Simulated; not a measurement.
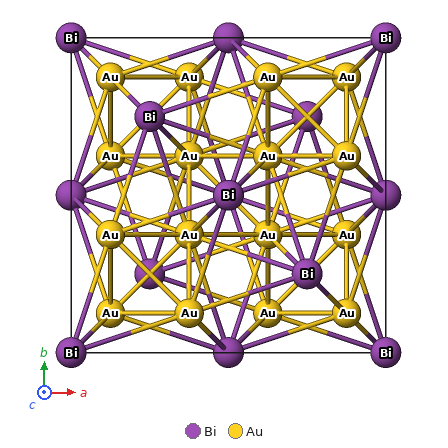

Crystal structure, ball-and-stick style, seen along the c axis. The parallelepiped is the conventional unit cell.

Cell: a = 8.08 Å, b = 8.08 Å, c = 8.08 Å, α = 90.00°, β = 90.00°, γ = 90.00°.

Bond cut-offs: Au–Au up to 3.29 Å, Au–Bi up to 3.69 Å (cut-off distances).

The composition is BiAu$_{2}$.

Q: What are the crystal system and the lattice centring?

A: Face-centred cubic.

Q: What does the coordination shell of Au look like?

A: Each Au has six Bi and six Au (about 3.4 Å to Bi, 2.9 Å to Au).

Q: How far does the bonding extend?

A: The bonds build a three-dimensional framework.

The model was built from a structure listed in the Materials Project. Atoms and cell were optimised with the program, DFT PBE, scalar-relativistic, plane waves, PAW.

Timing: the PBE cell relaxation behind this (6 atoms in its input) took 71 s of wall time on one thread of Arm Neoverse V2, with a peak memory of 0.5 GiB. The host was shared, and the program was a development build.
